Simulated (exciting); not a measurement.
**MgRh: 7 runs along one coordinate**

System: MgRh (Pm-3m, 2 atoms in the cell).
Method: Kohn-Sham DFT of a periodic cell, PBEsol, all-electron LAPW+lo, shipped species files, no spin polarisation (exciting sodium).

The 7 runs differ only in the geometry, by an even scaling of the cell at fixed fractional positions. The structure derives from an entry of the Crystallography Open Database.

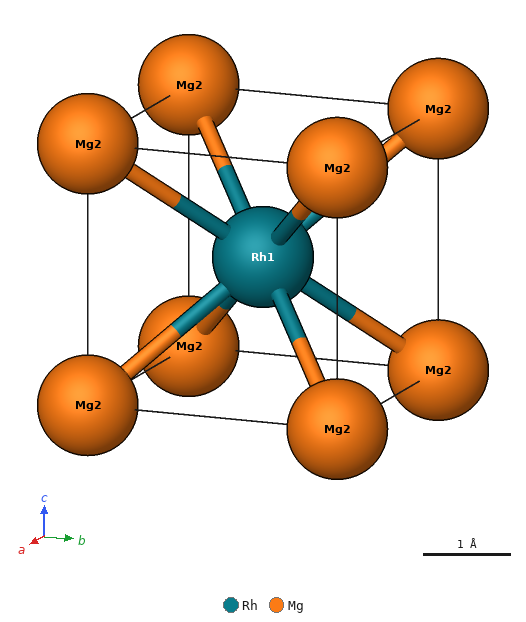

Figure 1. The structure of run 4 (ball-and-stick view of the cell of the calculation, seen slightly off an axis; atoms are numbered from 1 in the order of the input). An atom can appear more than once, as a periodic image.

### Input of run 4
```
<input>
  <title>MgRh</title>
  <structure speciespath="./" tshift="false">
    <crystal scale="1">
      <basevect>5.856639205440 0.000000000000 0.000000000000</basevect>
      <basevect>0.000000000000 5.856639205440 0.000000000000</basevect>
      <basevect>0.000000000000 0.000000000000 5.856639205440</basevect>
    </crystal>
    <species speciesfile="Rh.xml" rmt="2.3">
      <atom coord="0.500000000000 0.500000000000 0.500000000000"/>
    </species>
    <species speciesfile="Mg.xml" rmt="2">
      <atom coord="0.000000000000 0.000000000000 0.000000000000"/>
    </species>
  </structure>
  <groundstate do="fromscratch" ngridk="9 9 9" rgkmax="7.8" gmaxvr="14" lmaxapw="10" lmaxmat="10" lmaxvr="8" xctype="GGA_PBE_SOL" stype="Fermi Dirac" swidth="0.00183747" nempty="14" ValenceRelativity="iora*" epsengy="1e-05" epspot="1e-05" maxscl="60" tforce="true" outputlevel="normal"/>
</input>
```

Command:
```bash
OMP_NUM_THREADS=1 exciting_smp
```

Lattice vectors (Å) and fractional positions of run 4:
```
   3.099200    0.000000    0.000000
   0.000000    3.099200    0.000000
   0.000000    0.000000    3.099200
Rh  0.500000  0.500000  0.500000
Mg  0.000000  0.000000  0.000000
```

Run 3 has the same physical settings and fractional positions; its lattice vectors (Å) are:
```
   3.078399    0.000000    0.000000
   0.000000    3.078399    0.000000
   0.000000    0.000000    3.078399
```

### Results, with one run withheld

```csv
run,volume per atom (Å³),"free energy per atom, from the lowest run given (meV)"
1,13.991,11.71
2,14.289,2.81
3,14.586,?
4,14.884,0.00
5,15.182,6.04
6,15.479,15.74
7,15.777,28.99
```

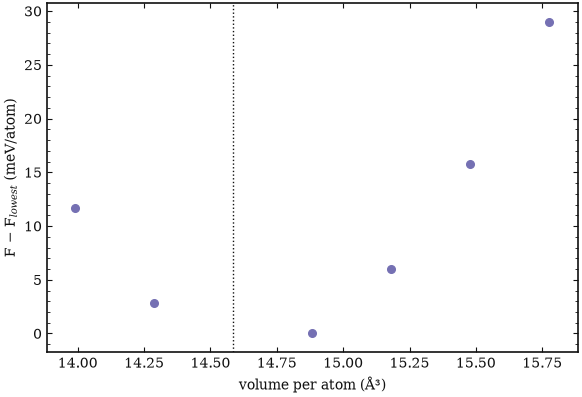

Figure 2. Free energy per atom of the runs given; the dotted line marks run 3.

Fit the runs given and predict run 3.

A cubic polynomial in V^(−2/3) (the Birch–Murnaghan form), fitted to the 6 runs given, misses them by at most 0.23 meV per atom. With x = V^(−2/3) − 0.16507 Å⁻², it reads F = 0.56581 − 1792.6 x + 4.7061e+05 x² − 1.8992e+05 x³ (meV per atom). At run 3 it gives −1.01 meV per atom, and the run itself gives −1.13. The fit has its minimum at 14.656 Å³ per atom, where V d²F/dV² gives 127 GPa: the bulk modulus at this level, since symmetry fixes the shape and the positions.

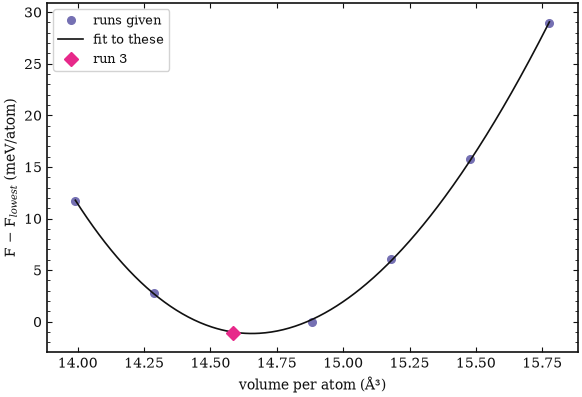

Figure 3. The fit and the withheld run.

### Some lines of the output (run 3)
```
[...]
 DOS at Fermi energy (states/Ha/cell)       :        34.12034015
 Absolute change in total energy   (target) :  0.857445E-04  ( 0.100000E-04)
 Total energy                               :     -4982.84282484
 Fermi energy                               :         0.28200751
 DOS at Fermi energy (states/Ha/cell)       :        34.12036379
 Absolute change in total energy   (target) :  0.306421E-04  ( 0.100000E-04)
 Total energy                               :     -4982.84282737
 DOS at Fermi energy (states/Ha/cell)       :        34.12037418
 Absolute change in total energy   (target) :  0.252318E-05  ( 0.100000E-04)
 Total energy                               :     -4982.84282927
 DOS at Fermi energy (states/Ha/cell)       :        34.12036893
 Absolute change in total energy   (target) :  0.190141E-05  ( 0.100000E-04)
 Total energy                               :     -4982.84282923
 DOS at Fermi energy (states/Ha/cell)       :        34.12036937
```

Wall times with 2 atoms in the input: PBEsol equation of state (6 runs), 38 to 69 s each; PBEsol single point, 51 s. They ran on one thread of Intel Xeon Platinum 8375C (Ice Lake). The times give a sense of scale, and aren't a controlled comparison. The hosts were shared with other jobs, which can slow a run.
